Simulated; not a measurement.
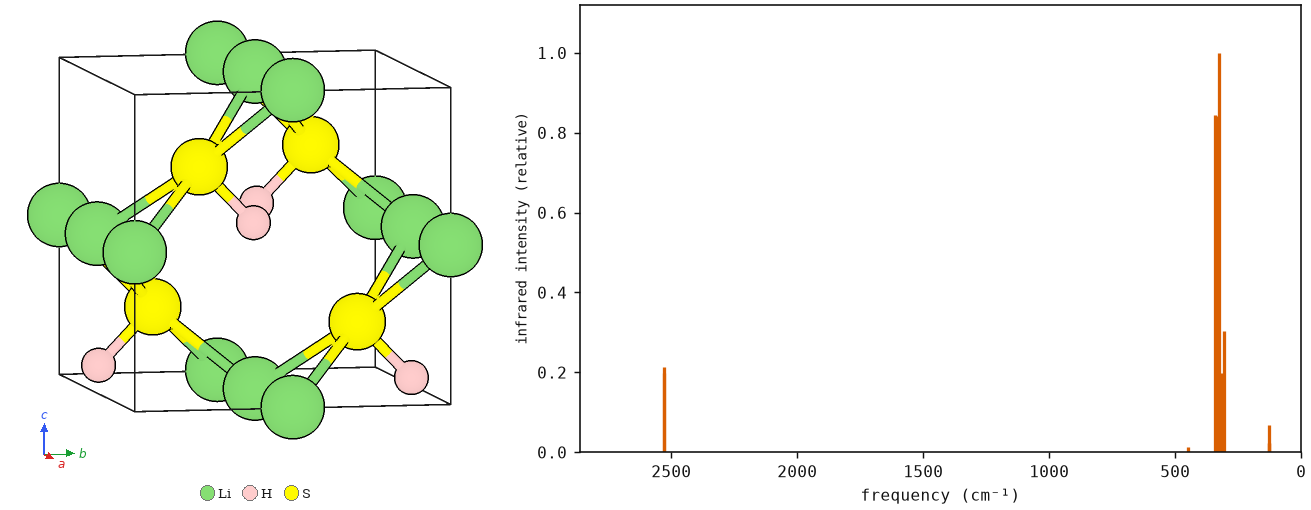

The picture above shows the infrared spectrum of the zone-centre phonons for LiHS, space group Ama2 (No. 40). The spectrum is scaled to its strongest line. These are zero-field (TO) frequencies; inactive modes don't show. The conventional cell is drawn beside the plot.

Starting cell:
```
Li H S
1.0
     6.10510    0.00000    0.00000
     0.00000    2.75392    2.71583
     0.00000   -2.75392    2.71583
Li H S
2 2 2
Cartesian
  3.0526 0.0000 2.7316
  0.0000 0.0000 2.7316
  1.5263 -2.3967 3.0246
  4.5788 2.3967 3.0246
  4.5788 1.4523 4.0045
  1.5263 -1.4523 4.0045
```

How it was computed, with an electronic-structure code: perturbation theory at the zone centre of a relaxed insulator, optical modes (intensities summed over a level), dielectric tensors and Born charges, a negative frequency is imaginary, spin-unpolarised plane waves. Level: PBEsol.

periodic directions 3; potentials PAW; wave cutoff 420 eV; k mesh 4×6×6.

Question: Which are the strongest infrared lines?

Answer: The strongest infrared line is at 327.0 cm⁻¹, followed by 341.8 (84 % of it), 329.8 (84 % of it) and 308.0 (30 % of it).

Limits of the calculation: empty bands loosely converged; reference bands not vouched for.

The computed values:

```
frequency (cm⁻¹)  infrared ((debye/Å)²/amu)
           125.9                      0.158
           126.0                      0.171
           126.6                      0.489
           153.3                          0
           174.7                          0
           308.0                       2.19
           313.1                          0
           320.1                       1.43
           327.0                       7.19
           329.8                       6.05
           331.4                      0.355
           341.8                       6.07
           450.8                      0.095
          2529.7                       1.43
          2529.9                       1.54
```

Time and hardware: the PBEsol phonon run behind this took 26 s (wall time) on one NVIDIA H100 GPU, with 2 threads of AMD EPYC 7R13 (Zen 3). The host was shared with other jobs. The program was a development build.
